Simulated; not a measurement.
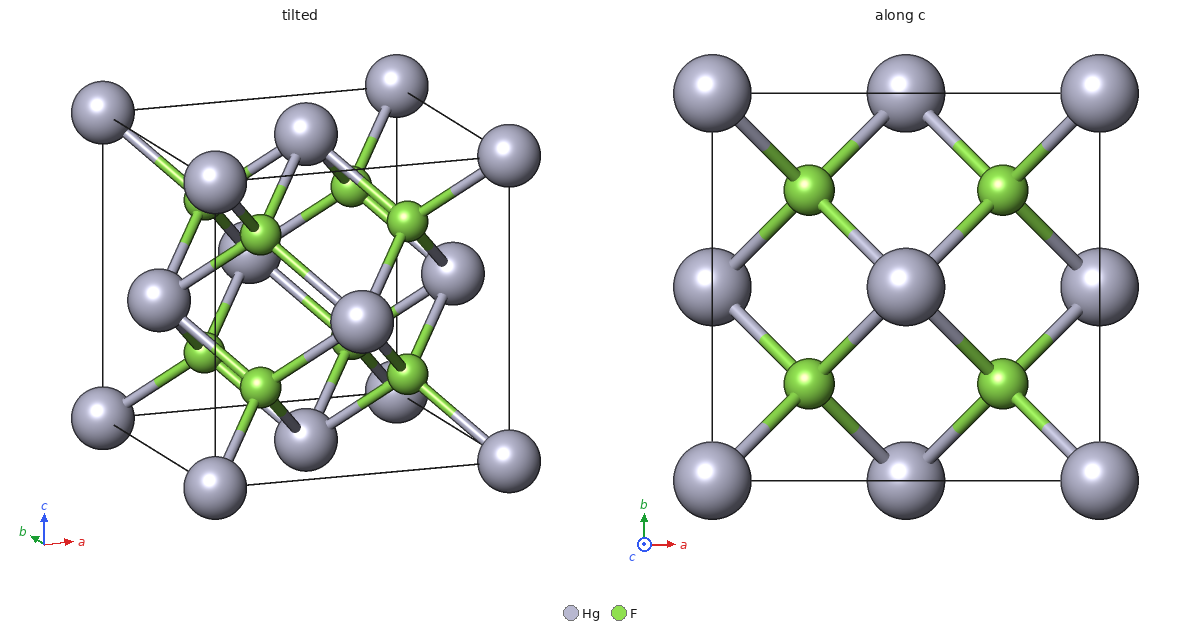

Drawn in the ball-and-stick manner and seen slightly off an axis and along the c axis. The outline marks the conventional unit cell.

HgF$_{2}$, space group Fm-3m (No. 225), a = 5.54 Å, b = 5.54 Å, c = 5.54 Å, α = 90.00°, β = 90.00°, γ = 90.00°.

Results below were computed with DFT PBEsol, spin-orbit coupling, plane waves, PAW; the settings were an energy cutoff of 420 eV, k-points about 0.33 Å⁻¹ apart, Gaussian smearing of 0.05 eV, no moments seeded, so the run stays non-magnetic, spinor wavefunctions.

### Predict the gap.

A semiconductor at this level, with a gap of 0.38 eV on the k-mesh (the true edges may lie between mesh points, so the gap can be somewhat smaller).

### Would the cell expand or shrink if it could?

The computed pressure is -0.3 GPa (stretched: it would shrink).

The structure comes from a structure as deposited in the Crystallography Open Database. Earlier steps of the study, as a rule a relaxation of our own, may have changed the cell and positions, so they can lie some per cent off the listed ones. It was run through an electronic-structure code as a DFT input.

Run time: the PBEsol single point with spin-orbit coupling behind this (3 atoms in its input) took 29 s of wall time on 4 threads of Intel Xeon Platinum 8259CL (Skylake/Cascade Lake), with a peak memory of 0.76 GiB. The host was shared, and the program was a development build.
